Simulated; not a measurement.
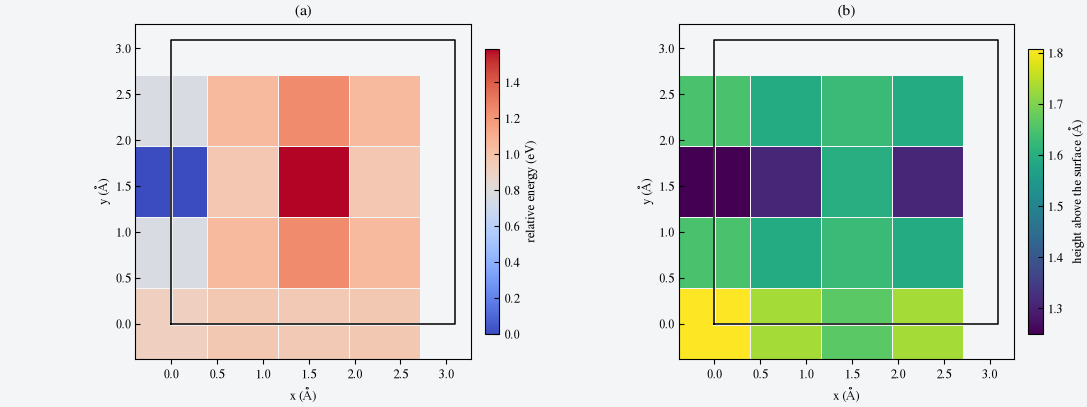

CO on a SiC(100) slab cut from the F-43m phase, its upper half relaxed before the scan (24 atoms of substrate and one adsorbate in a 2 × 2 cell). CO is moved over the surface cell; relaxed at each place: the height of the adsorbate's atoms; substrate rigid; the origin of the map has the adsorbate above Si21. Places are given modulo a cell vector. The map is drawn in real space over the plane of the surface. The scan uses a 4 × 4 grid; 9 points were computed and 7 follow by symmetry. Places are given in fractions of the 1 × 1 surface cell. All energies are given in eV relative to the lowest grid point. Level of theory: DFT PBE, scalar-relativistic, plane waves, PAW. Settings: cutoff 420 eV, k-mesh 5×5×1, gaussian smearing 0.05 eV, no spin polarisation.

Panel (a) is the energy; panel (b) is the computed height above the surface, in Å.

Drawn: one coloured cell a grid point, the outline of one cell of the plane.

### How does the height above the surface vary over the map, and what is it at the lowest grid point?

It runs from 1.25 Å at a bridge site between two Si atoms, (0/4, 2/4) of the cell vectors to 1.81 Å at the top site over a surface Si atom, (0/4, 0/4) of the cell vectors. At the lowest grid point, a bridge site between two Si atoms, (0/4, 2/4) of the cell vectors, it is 1.25 Å.

```tsv
second ↓, first →	0/4	1/4	2/4	3/4
3/4	1.65	1.59	1.63	1.59
2/4	1.25	1.31	1.60	1.31
1/4	1.65	1.59	1.63	1.59
0/4	1.81	1.73	1.67	1.73
```

PAW datasets: the set soft_1.

The run behind this (26 atoms in its input) took 36 min of wall time on 2 threads of Arm Neoverse V2. Command: `dft run input.yaml --threads 2 --pin off --max-ram 6144MiB --backend cpu --events-out ev --progress --plain --runs-dir out`. The host was shared, and the program was a development build.
